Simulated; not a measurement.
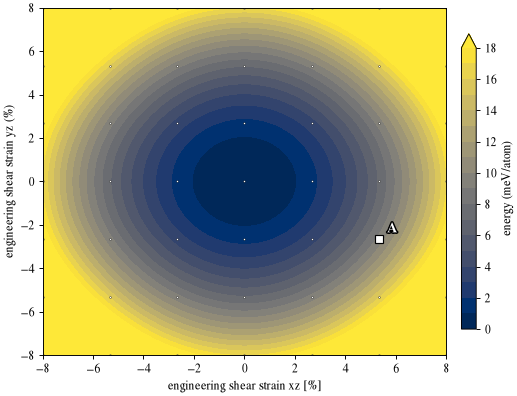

HgPt (P4/mmm, No. 123; 2 atoms in the cell). The energy is mapped over two homogeneous strains (x along [1 0 0], y along [0 1 0], z along [0 0 1] of the conventional cell). The first coordinate is: engineering shear strain xz; the second: engineering shear strain yz. Nothing is relaxed (symmetry fixes all fractional coordinates). The grid has 7 × 7 points; 10 points were computed and 39 follow by symmetry. Points are written as (first, second). Energies are in meV/atom, from the lowest grid point. The calculation used DFT LDA, scalar-relativistic, plane waves, PAW. Settings: cutoff 420 eV, k-mesh 16×16×12 in the order of the run's cell vectors, gaussian smearing 0.15 eV, no spin polarisation.

In the figure: filled contours, dots at the grid points, one colour for all values above the top of the scale, the point A. Between grid points the surface is interpolated.

**Which way does the force act at A, and how strong is it?**

A, at (5.3 %, −2.7 %), is not a stationary point. The computed force is 2.9 meV/atom for each 1 % towards smaller values of engineering shear strain xz and 1.7 meV/atom for each 1 % towards larger values of engineering shear strain yz.

The run behind this (2 atoms in its input) took 4.7 min on one thread of Arm Neoverse V2. Command: `dft run input.yaml --threads 1 --pin off --max-ram 2048MiB --backend cpu --events-out ev --progress --plain --runs-dir out`. The host was shared, so the time is rough. The program was a development build.
